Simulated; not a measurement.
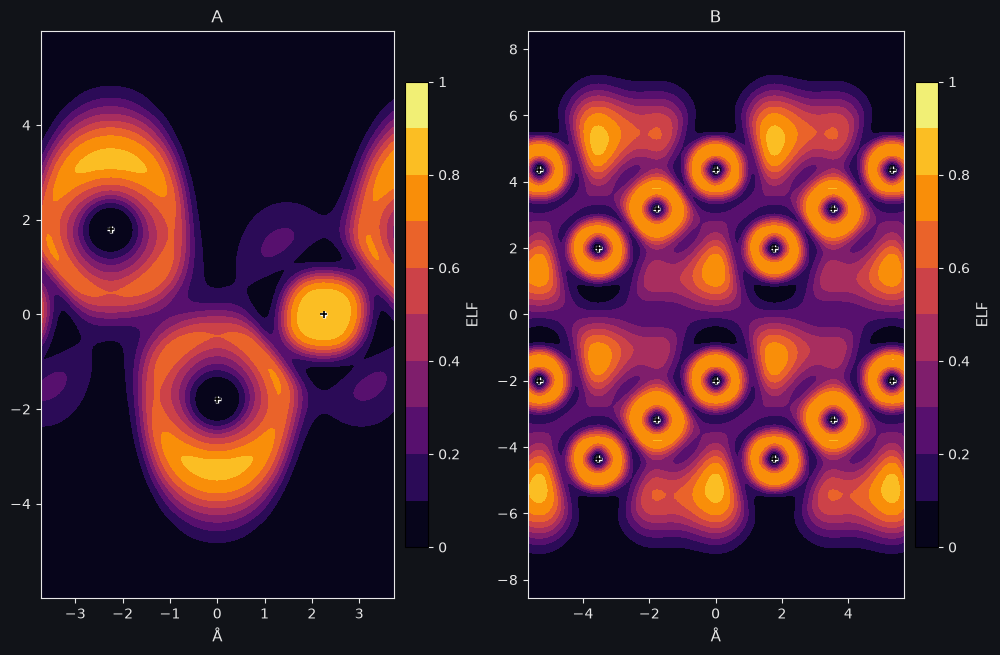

The electron localisation function of 2 systems, each on a plane through atoms (crosses mark nuclei in the plane).

Computed with DFT PBE+D3(BJ), scalar-relativistic, plane waves, PAW.

System 1: Ta₂N (slab), the (110) plane of the calculation cell, a cut from vacuum to vacuum. Not relaxed (largest force component 1.2 eV/Å); PAW files of the earlier set (soft_1).

System 2: HfTe₂ (slab), the (110) plane of the calculation cell, a cut from vacuum to vacuum. PAW files of the earlier set (soft_1).

> Which map belongs to which system?

Panel A is system 2, HfTe₂: the plane holds Te and Hf. Hf–Te (2.88 Å): the ELF peaks at about 0.70 in the valence shell of Te, 1.3 Å from its nucleus, and is about 0.55 at the midpoint. Panel B is system 1, Ta₂N: the plane holds Ta and N. Ta–N (2.13 Å): the ELF peaks at about 0.80 in the valence shell of N, 0.6 Å from its nucleus, and drops to about 0.20 between the two atoms (no shared electron pair shows on this line).

Time and hardware: of two timed runs behind this (PBE+D3(BJ) single point; inputs of 3 to 6 atoms), the shorter took 13 s of wall time and the longer 18 s, on one thread of Arm Neoverse V1 or Intel Xeon Platinum 8488C (Sapphire Rapids). The hosts were shared, so the times are rough. The program was a development build.
